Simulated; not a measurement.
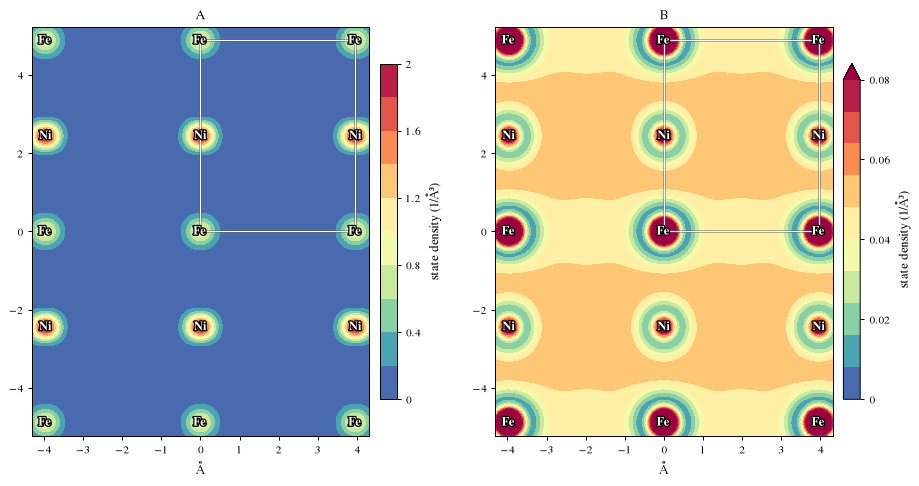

FeNi: densities of the states in two energy windows, on the (101) plane of the conventional cell.

Space group Cmmm; the calculation finds a residual pressure of about −15 GPa at this fixed cell; spin-polarised. Net moment 3.2 μB in the 2-atom cell of the calculation; not all magnetic orders were tried. The cell comes from a database of computed structures, not from a measurement.

Level of theory: DFT LDA, scalar-relativistic, plane waves, PAW.

In a PAW calculation such maps are meaningful between the atoms, not at the nuclei.

**Match the panels to the energy ranges (zero at the Fermi level): −9.0 to −6.0 eV and −1.2 to 0.0 eV.**

Panel A: −1.2 to 0.0 eV, the filled states just under the Fermi level, mainly Ni 3d (55 %) and Fe 3d (40 %).
Panel B: −9.0 to −6.0 eV, the lower third of the occupied valence band, mainly Ni 4s (50 %) and Fe 4s (45 %).
The characters are Löwdin shares on a minimal set of atomic orbitals.

Cost: of two timed runs behind this (inputs of 2 atoms), the shorter needed 23 s of wall time and the longer 53 s, on 2 threads of Arm Neoverse N1. The hosts were shared, and the program was a development build.
